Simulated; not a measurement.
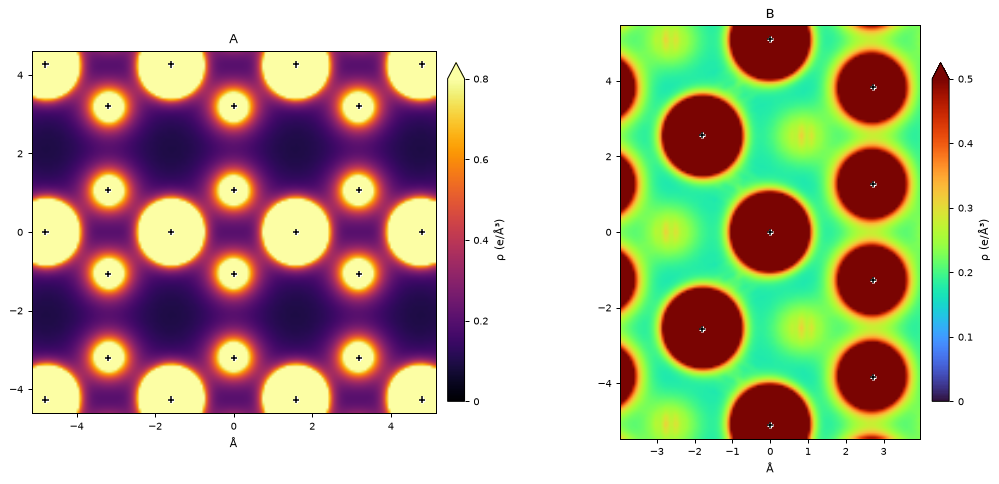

The valence pseudo-density of 2 systems, each on a plane through atoms (crosses mark nuclei in the plane).

Theory: DFT PBEsol, scalar-relativistic, plane waves, PAW.

System 1: HfZn2, the (011) plane of the conventional cell. Space group Fd-3m.

```
Hf Zn
1.0
     7.23304    0.00000    0.00000
     0.00000    7.23304    0.00000
     0.00000    0.00000    7.23304
Hf Zn
8 16
Direct
  0.00000 0.00000 0.00000
  0.50000 0.50000 0.00000
  0.50000 0.00000 0.50000
  0.00000 0.50000 0.50000
  0.25000 0.25000 0.25000
  0.75000 0.75000 0.25000
  0.75000 0.25000 0.75000
  0.25000 0.75000 0.75000
  0.62500 0.12500 0.12500
  0.12500 0.62500 0.12500
  0.12500 0.12500 0.62500
  0.62500 0.62500 0.62500
  0.62500 0.37500 0.37500
  0.12500 0.87500 0.37500
  0.12500 0.37500 0.87500
  0.62500 0.87500 0.87500
  0.87500 0.37500 0.12500
  0.37500 0.87500 0.12500
  0.37500 0.37500 0.62500
  0.87500 0.87500 0.62500
  0.87500 0.12500 0.37500
  0.37500 0.62500 0.37500
  0.37500 0.12500 0.87500
  0.87500 0.62500 0.87500
```

System 2: TiH2, the (100) plane of the conventional cell. Space group I4/mmm; computed pressure about −5 GPa in this cell; computed without spin polarisation.

Q: Match each panel to its system.

A: Panel A is system 2, TiH2: the plane holds Ti and H. Ti–H (1.92 Å): ρ is about 0.46 e/Å³ halfway. Panel B is system 1, HfZn2: the plane holds Hf and Zn. Zn–Zn (2.56 Å): ρ is about 0.28 e/Å³ halfway.

Wall-clock times: PBEsol single point (3 atoms), 23 s; PBEsol cell relaxation (6 atoms), 71 s. They ran on one thread of Arm Neoverse V1. Launch command: `dft run input.yaml --threads 1 --pin off --max-ram 2560MiB --backend cpu --events-out ev --progress --plain --runs-dir out`. The times give a sense of scale, and aren't a controlled comparison. The hosts were shared, so the times are rough. The program was a development build.
